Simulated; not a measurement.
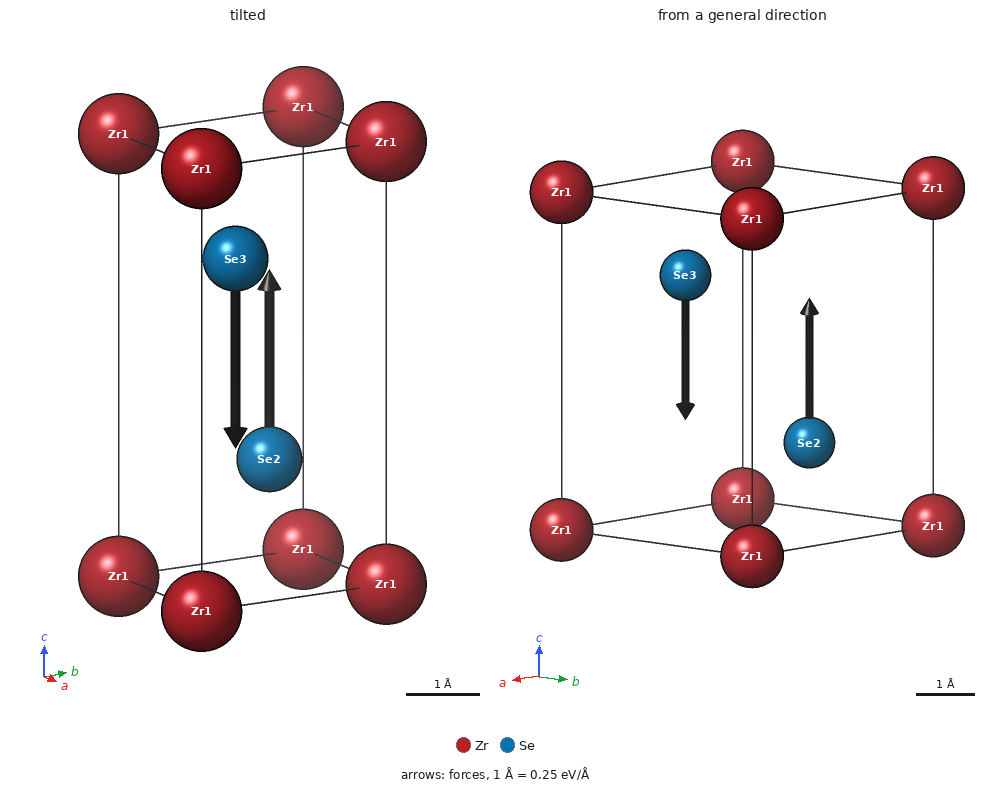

An orthographic spheres-only view of the structure, slightly off an axis and from a general direction. Atoms at the boundary of the simulation cell (the box) are drawn once for each face, edge or corner they touch. The arrows are the computed forces on the atoms.

System: ZrSe₂. Level of theory: DFT, PAW plane waves, PBE. Settings were wavefunction cutoff 420 eV, an 8×8×4 mesh of k-points, cold smearing of 0.016 eV, no spin polarisation.

Do the forces show a relaxed structure?

Answer. No. The atoms still feel forces of up to about 0.55 eV/Å, far above a usual threshold of 0.01 to 0.03 eV/Å.

Which atom is pushed hardest?

Answer. Se2 and Se3, about 0.55 eV/Å.

Note that this is a structure as deposited in the Crystallography Open Database, scaled to 97.6 % of the listed volume, and that it hasn't been relaxed. It went into a calculation with the program.

The run behind this (3 atoms in its input) needed 30 s (wall time) on one thread (processor not recorded). The program was a development build.
